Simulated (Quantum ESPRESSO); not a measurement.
# Projected density-of-states run, with input and output: CdS (part 1 of 2)

- system: CdS (P1, 4 atoms in the cell)
- method: Kohn-Sham DFT of a periodic cell, PBE with rVV10, GBRV 1.5 PBE, no spin polarisation (Quantum ESPRESSO 7.5)

The structure derives from a Materials Project entry.

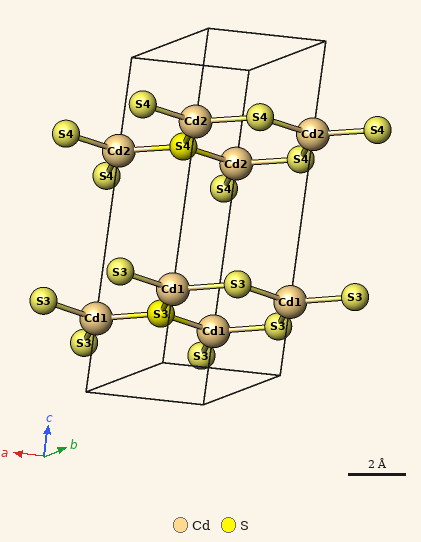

Figure 1. The input geometry (ball-and-stick view of the cell of the calculation, seen at an oblique angle; neighbours outside the cell are drawn fainter; atoms are numbered from 1 in the order of the input). An atom can appear more than once, as a periodic image. Near neighbours in the periodic cell (some may lie outside the picture): Cd has 3 S at 2.36 to 2.52 Å; S has 3 Cd at 2.36 to 2.52 Å.

**The input**
```
&CONTROL
  calculation = 'scf'
  prefix = 'pwscf'
  outdir = './tmp'
  pseudo_dir = './pseudo'
  tprnfor = .true.
  tstress = .true.
  disk_io = 'low'
/
&SYSTEM
  ibrav = 0
  nat = 4
  ntyp = 2
  ecutwfc = 45
  ecutrho = 360
  nbnd = 26
  input_dft = 'sla+pw+pbx+pbc+vv10'
  occupations = 'smearing'
  smearing = 'fd'
  degauss = 0.00999582
/
&ELECTRONS
  conv_thr = 8d-10
  electron_maxstep = 120
  mixing_beta = 0.5
/
ATOMIC_SPECIES
Cd   112.4140 cd_pbe_v1.uspp.F.UPF
S     32.0600 s_pbe_v1.4.uspp.F.UPF
CELL_PARAMETERS angstrom
   4.2510734200    0.1626453200   -0.1617529100
  -1.9846817300    3.4811348800    0.4203539500
  -0.4406498500    1.0678785900   12.0379386900
ATOMIC_POSITIONS angstrom
Cd     2.1645607108    3.8759618315    2.9068048373
Cd    -2.2974240030    4.2511229994    9.1038462211
S      2.0703325348    1.5039233875    2.6569222608
S      1.8621177306    2.0359319661    8.6711580080
K_POINTS automatic
5 6 2 0 0 0
```

**File nscf.in**
```
&CONTROL
  calculation = 'nscf'
  prefix = 'pwscf'
  outdir = './tmp'
  pseudo_dir = './pseudo'
  disk_io = 'low'
/
&SYSTEM
  ibrav = 0
  nat = 4
  ntyp = 2
  ecutwfc = 45
  ecutrho = 360
  nbnd = 26
  input_dft = 'sla+pw+pbx+pbc+vv10'
  occupations = 'tetrahedra_opt'
/
&ELECTRONS
  conv_thr = 1d-08
  electron_maxstep = 120
  mixing_beta = 0.5
/
ATOMIC_SPECIES
Cd   112.4140 cd_pbe_v1.uspp.F.UPF
S     32.0600 s_pbe_v1.4.uspp.F.UPF
CELL_PARAMETERS angstrom
   4.2510734200    0.1626453200   -0.1617529100
  -1.9846817300    3.4811348800    0.4203539500
  -0.4406498500    1.0678785900   12.0379386900
ATOMIC_POSITIONS angstrom
Cd     2.1645607108    3.8759618315    2.9068048373
Cd    -2.2974240030    4.2511229994    9.1038462211
S      2.0703325348    1.5039233875    2.6569222608
S      1.8621177306    2.0359319661    8.6711580080
K_POINTS automatic
8 9 3 0 0 0
```

**File projwfc.in**
```
&PROJWFC
  prefix = 'pwscf'
  outdir = './tmp'
  filpdos = 'p'
  Emin = -14
  Emax = 11
  DeltaE = 0.05
/
```

Run as:
```bash
OMP_NUM_THREADS=1 pw.x -in pw.in > pw.out
OMP_NUM_THREADS=1 pw.x -in nscf.in > nscf.out
OMP_NUM_THREADS=1 projwfc.x -in projwfc.in > projwfc.out
```

**Log**
```
This program is part of the open-source Quantum ESPRESSO suite
     for quantum simulation of materials; please cite
         "P. Giannozzi et al., J. Phys.:Condens. Matter 21 395502 (2009);
         "P. Giannozzi et al., J. Phys.:Condens. Matter 29 465901 (2017);
         "P. Giannozzi et al., J. Chem. Phys. 152 154105 (2020);
          URL
     in publications or presentations arising from this work. More details at

     IMPORTANT: XC functional enforced from input :
     Exchange-correlation= SLA+PW+PBX+PBC+VV10
                           (   1   4   3   4  26   0   0)
     Any further DFT definition will be discarded
     Please, verify this is what you really want

     G-vector sticks info
     --------------------
     sticks:   dense  smooth     PW     G-vecs:    dense   smooth      PW
     Sum        1555     783    233               140233    49625    8057

     Using Slab Decomposition

     bravais-lattice index     =            0
     lattice parameter (alat)  =       8.0451  a.u.
     unit-cell volume          =    1215.9575 (a.u.)^3
     number of atoms/cell      =            4
     number of atomic types    =            2
     number of electrons       =        36.00
     number of Kohn-Sham states=           26
     kinetic-energy cutoff     =      45.0000  Ry
     charge density cutoff     =     360.0000  Ry
     scf convergence threshold =      8.0E-10
     mixing beta               =       0.5000
     number of iterations used =            8  plain     mixing
     Exchange-correlation= SLA+PW+PBX+PBC+VV10
                           (   1   4   3   4  26   0   0)

     celldm(1)=   8.045051  celldm(2)=   0.000000  celldm(3)=   0.000000
     celldm(4)=   0.000000  celldm(5)=   0.000000  celldm(6)=   0.000000

     crystal axes: (cart. coord. in units of alat)
               a(1) = (   0.998547   0.038204  -0.037995 )
               a(2) = (  -0.466188   0.817694   0.098738 )
               a(3) = (  -0.103506   0.250837   2.827627 )

     reciprocal axes: (cart. coord. in units 2 pi/alat)
               b(1) = (  0.979499  0.560107 -0.013832 )
               b(2) = ( -0.050341  1.207407 -0.108951 )
               b(3) = (  0.014919 -0.034635  0.357272 )

     PseudoPot. # 1 for Cd read from file:
     cd_pbe_v1.uspp.F.UPF
     Pseudo is Ultrasoft + core correction, Zval = 12.0
     Generated by new atomic code, or converted to UPF format
     Using radial grid of  889 points,  6 beta functions with:
                l(1) =   0
                l(2) =   0
                l(3) =   1
                l(4) =   1
                l(5) =   2
                l(6) =   2
     Q(r) pseudized with  6 coefficients,  rinner =    1.000   1.000   1.000
                                                       1.000   1.000

     PseudoPot. # 2 for S  read from file:
     s_pbe_v1.4.uspp.F.UPF
     Pseudo is Ultrasoft + core correction, Zval =  6.0
     Generated by new atomic code, or converted to UPF format
     Using radial grid of  907 points,  6 beta functions with:
                l(1) =   0
                l(2) =   0
                l(3) =   1
                l(4) =   1
                l(5) =   2
                l(6) =   2
     Q(r) pseudized with  8 coefficients,  rinner =    1.300   1.300   1.300
                                                       1.300   1.300

     atomic species   valence    mass     pseudopotential
     Cd               12.00   112.41400     Cd( 1.00)
     S                 6.00    32.06000     S ( 1.00)

     No symmetry found

   Cartesian axes

     site n.     atom                  positions (alat units)
         1        Cd     tau(   1) = (   0.5084401   0.9104363   0.6827881  )
         2        Cd     tau(   2) = (  -0.5396488   0.9985590   2.1384297  )
         3        S      tau(   3) = (   0.4863066   0.3532611   0.6240924  )
         4        S      tau(   4) = (   0.4373984   0.4782262   2.0367943  )

     number of k points=    32  Fermi-Dirac smearing, width (Ry)=  0.0100
                       cart. coord. in units 2pi/alat
        k(    1) = (   0.0000000   0.0000000   0.0000000), wk =   0.0333333
        k(    2) = (  -0.0074597   0.0173177  -0.1786360), wk =   0.0333333
        k(    3) = (  -0.0083901   0.2012344  -0.0181585), wk =   0.0666667
        k(    4) = (  -0.0158498   0.2185522  -0.1967945), wk =   0.0666667
        k(    5) = (  -0.0167802   0.4024689  -0.0363170), wk =   0.0666667
        k(    6) = (  -0.0242399   0.4197866  -0.2149530), wk =   0.0666667
        k(    7) = (   0.0251704  -0.6037033   0.0544755), wk =   0.0333333
        k(    8) = (   0.0177107  -0.5863856  -0.1241605), wk =   0.0333333
        k(    9) = (   0.1958998   0.1120214  -0.0027664), wk =   0.0666667
        k(   10) = (   0.1884401   0.1293391  -0.1814024), wk =   0.0666667
        k(   11) = (   0.1875096   0.3132558  -0.0209249), wk =   0.0666667
        k(   12) = (   0.1800500   0.3305735  -0.1995609), wk =   0.0666667
        k(   13) = (   0.1791195   0.5144903  -0.0390834), wk =   0.0666667
        k(   14) = (   0.1716599   0.5318080  -0.2177194), wk =   0.0666667
        k(   15) = (   0.2210701  -0.4916819   0.0517091), wk =   0.0666667
        k(   16) = (   0.2136105  -0.4743642  -0.1269269), wk =   0.0666667
        k(   17) = (   0.2126800  -0.2904475   0.0335506), wk =   0.0666667
        k(   18) = (   0.2052204  -0.2731298  -0.1450854), wk =   0.0666667
        k(   19) = (   0.2042899  -0.0892130   0.0153921), wk =   0.0666667
        k(   20) = (   0.1968302  -0.0718953  -0.1632439), wk =   0.0666667
        k(   21) = (   0.3917995   0.2240428  -0.0055328), wk =   0.0666667
        k(   22) = (   0.3843399   0.2413605  -0.1841688), wk =   0.0666667
        k(   23) = (   0.3834094   0.4252772  -0.0236914), wk =   0.0666667
        k(   24) = (   0.3759498   0.4425949  -0.2023274), wk =   0.0666667
        k(   25) = (   0.3750193   0.6265117  -0.0418499), wk =   0.0666667
        k(   26) = (   0.3675596   0.6438294  -0.2204859), wk =   0.0666667
        k(   27) = (   0.4169699  -0.3796605   0.0489427), wk =   0.0666667
        k(   28) = (   0.4095103  -0.3623428  -0.1296933), wk =   0.0666667
        k(   29) = (   0.4085798  -0.1784261   0.0307842), wk =   0.0666667
        k(   30) = (   0.4011201  -0.1611084  -0.1478518), wk =   0.0666667
        k(   31) = (   0.4001897   0.0228083   0.0126257), wk =   0.0666667
        k(   32) = (   0.3927300   0.0401261  -0.1660103), wk =   0.0666667

     Dense  grid:   140233 G-vectors     FFT dimensions: (  50,  45, 144)

     Smooth grid:    49625 G-vectors     FFT dimensions: (  36,  36, 100)

     Initial potential from superposition of free atoms

     starting charge      34.9998, renormalised to      36.0000

     negative rho (up, down):  4.476E-02 0.000E+00

Carrying out rVV10 run using the following parameters:
Nqs =      20    Nr_points =    1024   r_max =   100.000
b_value =  6.30000    beta =  0.00901
     q_mesh =  0.00010000  0.00030000  0.00058939  0.00100810
               0.00161396  0.00249058  0.00375900  0.00559430
               0.00824984  0.01209221  0.01765183  0.02569619
               0.03733578  0.05417739  0.07854596  0.11380545
               0.16482331  0.23864234  0.34545298  0.50000000

Gradients computed in Reciprocal space

     Starting wfcs are   26 randomized atomic wfcs

     Self-consistent Calculation

     iteration #  1     ecut=    45.00 Ry     beta= 0.50
     Davidson diagonalization with overlap
     ethr =  1.00E-02,  avg # of iterations =  6.7

     Threshold (ethr) on eigenvalues was too large:
     Diagonalizing with lowered threshold

     Davidson diagonalization with overlap
     ethr =  7.77E-04,  avg # of iterations =  2.6

     negative rho (up, down):  4.357E-02 0.000E+00

     total energy              =    -277.27360259 Ry
     estimated scf accuracy    <       0.27897684 Ry

     iteration #  2     ecut=    45.00 Ry     beta= 0.50
     Davidson diagonalization with overlap
     ethr =  7.75E-04,  avg # of iterations =  2.8

     negative rho (up, down):  4.424E-02 0.000E+00

     total energy              =    -277.35270886 Ry
     estimated scf accuracy    <       0.03059786 Ry

     iteration #  3     ecut=    45.00 Ry     beta= 0.50
     Davidson diagonalization with overlap
     ethr =  8.50E-05,  avg # of iterations =  4.2

     negative rho (up, down):  4.470E-02 0.000E+00

     total energy              =    -277.35644031 Ry
     estimated scf accuracy    <       0.00306266 Ry

     iteration #  4     ecut=    45.00 Ry     beta= 0.50
     Davidson diagonalization with overlap
     ethr =  8.51E-06,  avg # of iterations =  4.9

     negative rho (up, down):  4.475E-02 0.000E+00

     total energy              =    -277.35667156 Ry
     estimated scf accuracy    <       0.00018467 Ry

     iteration #  5     ecut=    45.00 Ry     beta= 0.50
     Davidson diagonalization with overlap
     ethr =  5.13E-07,  avg # of iterations =  6.0

     negative rho (up, down):  4.481E-02 0.000E+00

     total energy              =    -277.35682947 Ry
     estimated scf accuracy    <       0.00001773 Ry

     iteration #  6     ecut=    45.00 Ry     beta= 0.50
     Davidson diagonalization with overlap
     ethr =  4.93E-08,  avg # of iterations =  3.5

     negative rho (up, down):  4.487E-02 0.000E+00

     total energy              =    -277.35683486 Ry
     estimated scf accuracy    <       0.00000365 Ry

     iteration #  7     ecut=    45.00 Ry     beta= 0.50
     Davidson diagonalization with overlap
     ethr =  1.01E-08,  avg # of iterations =  3.5

     negative rho (up, down):  4.488E-02 0.000E+00

     total energy              =    -277.35683566 Ry
     estimated scf accuracy    <       0.00000079 Ry

     iteration #  8     ecut=    45.00 Ry     beta= 0.50
     Davidson diagonalization with overlap
     ethr =  2.18E-09,  avg # of iterations =  2.7

     negative rho (up, down):  4.489E-02 0.000E+00

     total energy              =    -277.35683589 Ry
     estimated scf accuracy    <       0.00000004 Ry

     iteration #  9     ecut=    45.00 Ry     beta= 0.50
     Davidson diagonalization with overlap
     ethr =  1.14E-10,  avg # of iterations =  5.4

     negative rho (up, down):  4.489E-02 0.000E+00

     total energy              =    -277.35683592 Ry
     estimated scf accuracy    <          3.2E-09 Ry

     iteration # 10     ecut=    45.00 Ry     beta= 0.50
     Davidson diagonalization with overlap
     ethr =  8.91E-12,  avg # of iterations =  3.6

     negative rho (up, down):  4.489E-02 0.000E+00

     End of self-consistent calculation

          k = 0.0000 0.0000 0.0000 (  6233 PWs)   bands (ev):

   -11.5561 -11.5531  -7.4606  -7.4588  -7.4114  -7.4102  -6.8318  -6.8312
    -6.8154  -6.8138  -6.5876  -6.5790  -1.1633  -0.9541   0.2220   0.2253
     0.5182   0.5202   1.7743   2.1029   4.9497   5.3606   7.0474   7.0506
     7.1421   7.6565

          k =-0.0075 0.0173-0.1786 (  6214 PWs)   bands (ev):

   -11.5552 -11.5540  -7.4606  -7.4588  -7.4114  -7.4102  -6.8318  -6.8312
    -6.8154  -6.8138  -6.5834  -6.5832  -1.0654  -1.0617   0.2236   0.2238
     0.5183   0.5201   1.9395   1.9423   5.1208   5.1510   7.0317   7.0338
     7.6575   7.6615

          k =-0.0084 0.2012-0.0182 (  6190 PWs)   bands (ev):

   -11.4603 -11.4579  -7.4108  -7.4072  -7.3304  -7.3303  -6.8668  -6.8655
    -6.8219  -6.8216  -6.5548  -6.5474  -0.9626  -0.9489  -0.8960  -0.7281
    -0.1050  -0.0965   2.8626   3.2184   4.9404   5.6304   6.6836   6.9639
     7.0807   8.0595

          k =-0.0158 0.2186-0.1968 (  6206 PWs)   bands (ev):

   -11.4595 -11.4587  -7.4108  -7.4072  -7.3304  -7.3303  -6.8668  -6.8655
    -6.8218  -6.8217  -6.5522  -6.5500  -0.9627  -0.9524  -0.8416  -0.7833
    -0.1048  -0.0967   2.9724   3.0945   5.1386   5.3459   6.8817   6.9292
     7.3863   7.8739

          k =-0.0168 0.4025-0.0363 (  6216 PWs)   bands (ev):

   -11.2685 -11.2661  -7.2366  -7.2305  -7.1472  -7.1451  -6.9369  -6.9345
    -6.8316  -6.8312  -6.4649  -6.4609  -2.6460  -2.6263  -0.8592  -0.8554
    -0.3302  -0.2249   3.7595   3.9543   4.7993   5.4478   6.2970   7.2346
     7.9675   8.3053

          k =-0.0242 0.4198-0.2150 (  6200 PWs)   bands (ev):

   -11.2683 -11.2663  -7.2366  -7.2305  -7.1472  -7.1451  -6.9368  -6.9346
    -6.8315  -6.8312  -6.4643  -6.4615  -2.6422  -2.6302  -0.8577  -0.8569
    -0.3137  -0.2425   3.7838   3.9248   4.9188   5.2602   6.4018   7.1868
     8.0866   8.2087

          k = 0.0252-0.6037 0.0545 (  6228 PWs)   bands (ev):

   -11.1738 -11.1705  -7.0922  -7.0853  -7.0491  -7.0453  -6.9701  -6.9672
    -6.8361  -6.8357  -6.3770  -6.3744  -3.4393  -3.4207  -1.1997  -1.1945
     0.0195   0.0725   3.9212   3.9890   4.6164   5.0650   7.0570   7.4108
     7.7890   8.5227

          k = 0.0177-0.5864-0.1242 (  6214 PWs)   bands (ev):

   -11.1737 -11.1705  -7.0922  -7.0853  -7.0491  -7.0453  -6.9701  -6.9673
    -6.8360  -6.8358  -6.3769  -6.3745  -3.4357  -3.4243  -1.1987  -1.1955
     0.0420   0.0483   3.9622   3.9741   4.8018   4.8131   7.1417   7.1546
     8.3578   8.3813

          k = 0.1959 0.1120-0.0028 (  6199 PWs)   bands (ev):

   -11.4379 -11.4352  -7.3737  -7.3731  -7.3345  -7.3323  -6.8606  -6.8594
    -6.8345  -6.8328  -6.5722  -6.5650  -1.5070  -1.4780  -0.8569  -0.6716
     0.0458   0.0481   3.2293   3.6932   4.8486   5.9072   6.4125   6.8277
     6.8404   8.6611

          k = 0.1884 0.1293-0.1814 (  6205 PWs)   bands (ev):

   -11.4372 -11.4359  -7.3737  -7.3731  -7.3345  -7.3323  -6.8603  -6.8597
    -6.8345  -6.8328  -6.5688  -6.5684  -1.4944  -1.4928  -0.7698  -0.7619
     0.0460   0.0479   3.4278   3.4499   5.2457   5.2779   6.7675   6.7981
     7.3575   7.5058

          k = 0.1875 0.3133-0.0209 (  6197 PWs)   bands (ev):

   -11.3009 -11.2989  -7.3105  -7.3088  -7.1566  -7.1513  -6.9011  -6.8987
    -6.8492  -6.8485  -6.5201  -6.5151  -2.4095  -2.3839  -0.9415  -0.9366
    -0.4536  -0.3166   4.2847   4.6507   4.9098   5.7548   6.4158   6.9933
     7.2949   8.0556

          k = 0.1800 0.3306-0.1996 (  6182 PWs)   bands (ev):

   -11.3003 -11.2995  -7.3105  -7.3088  -7.1566  -7.1513  -6.9010  -6.8989
    -6.8491  -6.8485  -6.5186  -6.5167  -2.4021  -2.3916  -0.9418  -0.9363
    -0.4111  -0.3612   4.3594   4.4970   5.1870   5.4260   6.6777   6.8472
     7.4913   7.8436

          k = 0.1791 0.5145-0.0391 (  6205 PWs)   bands (ev):

   -11.1672 -11.1653  -7.1666  -7.1648  -7.0322  -7.0276  -6.9498  -6.9474
    -6.8560  -6.8553  -6.3286  -6.3260  -3.1755  -3.1562  -1.8641  -1.8553
     0.0171   0.0837   4.6309   4.9756   5.2449   5.2786   6.9566   7.3072
     7.9457   8.0125

          k = 0.1717 0.5318-0.2177 (  6197 PWs)   bands (ev):

   -11.1671 -11.1654  -7.1666  -7.1648  -7.0322  -7.0276  -6.9498  -6.9475
    -6.8558  -6.8554  -6.3285  -6.3261  -3.1713  -3.1605  -1.8611  -1.8582
     0.0336   0.0661   4.7818   4.8588   5.2082   5.2419   6.9655   7.4734
     7.9463   7.9922

          k = 0.2211-0.4917 0.0517 (  6218 PWs)   bands (ev):

   -11.1688 -11.1677  -7.1693  -7.1683  -7.0267  -7.0252  -6.9648  -6.9632
    -6.8431  -6.8424  -6.2960  -6.2943  -3.1853  -3.1692  -1.7448  -1.7378
     0.0197   0.0774   4.6562   4.8326   5.0727   5.2243   6.7374   7.1387
     7.5798   7.8882

          k = 0.2136-0.4744-0.1269 (  6203 PWs)   bands (ev):

   -11.1686 -11.1679  -7.1693  -7.1684  -7.0267  -7.0252  -6.9647  -6.9633
    -6.8431  -6.8425  -6.2961  -6.2941  -3.1809  -3.1736  -1.7449  -1.7376
     0.0287   0.0672   4.7675   4.8101   5.0491   5.1653   6.6191   7.0759
     7.8517   8.1658

          k = 0.2127-0.2904 0.0336 (  6207 PWs)   bands (ev):

   -11.3041 -11.3019  -7.3142  -7.3137  -7.1585  -7.1559  -6.9297  -6.9287
    -6.8256  -6.8245  -6.4623  -6.4574  -2.2161  -2.1987  -0.8741  -0.8713
    -0.4507  -0.3281   3.7902   4.0908   4.8768   5.6431   6.2712   6.6063
     7.0195   8.2882

          k = 0.2052-0.2731-0.1451 (  6211 PWs)   bands (ev):

   -11.3038 -11.3022  -7.3142  -7.3137  -7.1585  -7.1559  -6.9292  -6.9291
    -6.8256  -6.8245  -6.4614  -6.4584  -2.2088  -2.2062  -0.8753  -0.8700
    -0.4290  -0.3513   3.8299   4.0262   5.0406   5.4205   6.4057   6.5139
     7.1333   8.1285

          k = 0.2043-0.0892 0.0154 (  6203 PWs)   bands (ev):
```

Run time: the Quantum ESPRESSO run behind this (4 atoms in its input) took 5.6 min of wall time on one thread of Intel Xeon 6975P-C (Granite Rapids). The host was shared with other jobs, which can slow a run.
